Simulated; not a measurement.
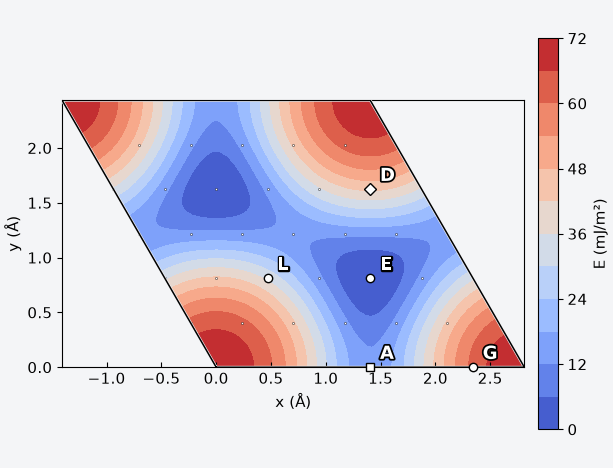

A bilayer of two NiO₂ sheets (1T type), the upper one turned by 180 degrees about the normal (6 atoms in the cell). The upper layer of a bilayer is slid over the lower one; relaxed at each slide: the heights of all atoms; the origin of the map has O4 above O3. Places are given modulo a cell vector. The map is drawn in real space over the plane of the slide. Grid: 6 × 6 points; 7 points were computed and 29 follow by symmetry. Energies: mJ/m², counted from the lowest grid point. Method: DFT PBE+D3(BJ), scalar-relativistic, plane waves, PAW. Settings: cutoff 420 eV, k-mesh 12×12×1, gaussian smearing 0.05 eV, no spin polarisation.

Drawn: filled contours, dots at the grid points, the outline of one cell of the plane, lettered points. Between grid points the surface is interpolated.

What kind of point is each of A, D, E, L: minimum, saddle, maximum or slope?

Answer. A: saddle point; D: on a slope; E: minimum; L: on a slope. (In these two coordinates alone; a stationary point may lie a little off the grid point.)

Rank the lettered points by energy, lowest first.

Answer. E (0 mJ/m²), A (13 mJ/m²), L (35 mJ/m²), D (43 mJ/m²), G (62 mJ/m²).

The run behind this (6 atoms in its input) took 15 min on one thread of AMD EPYC 7R43 (Zen 3). The command was `dft run input.yaml --threads 1 --pin off --max-ram 3072MiB --backend cpu --events-out ev --progress --plain --runs-dir out`. The host was shared, and the program was a development build.
